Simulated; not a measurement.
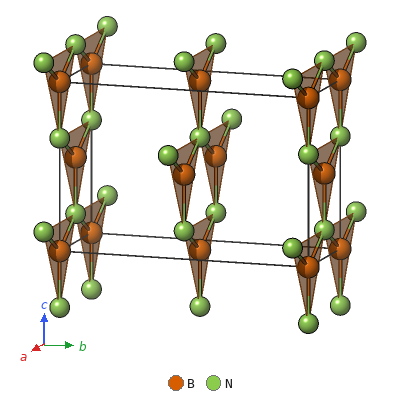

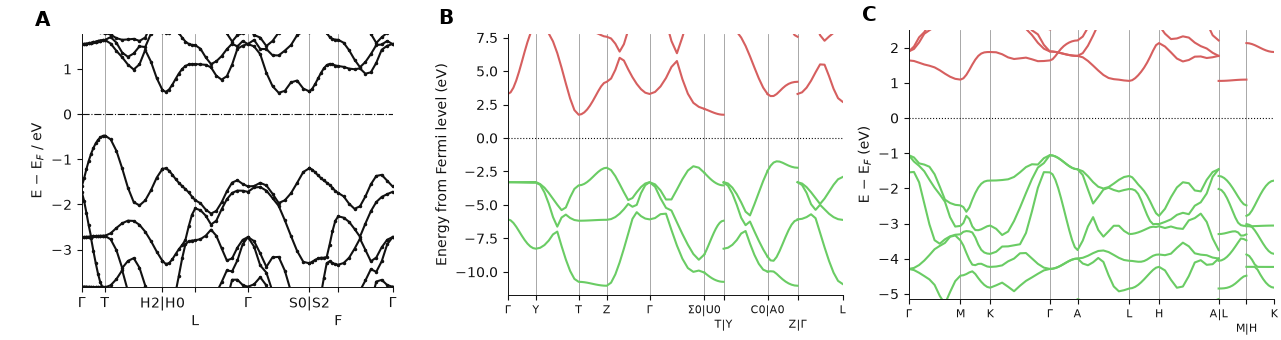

The first picture shows a structure, the second three computed band structures of different materials (energies from the Fermi level, put mid-gap where there is a gap). The structure was calculated with DFT, PBE, plane waves, PAW, no spin polarisation.

Which plot belongs to the structure shown?

B. The structure is BN, space group Fmm2, 2 atoms in the cell, and the calculation gives a gap of 3.5 eV. The others: A is MoS₂, space group R3m, 3 atoms in the cell (PBE, gap 0.9 eV); C is ZrZnN₂, space group P3m1 (No. 156), 4 atoms in the cell (PBE, gap 2.1 eV).

Run times: 3 timed runs behind this (PBE band structure; inputs of 2 to 4 atoms) took 2.8 to 15 s of wall time each, on 2 threads of various Arm Neoverse processors. The hosts were shared, and the program was a development build.
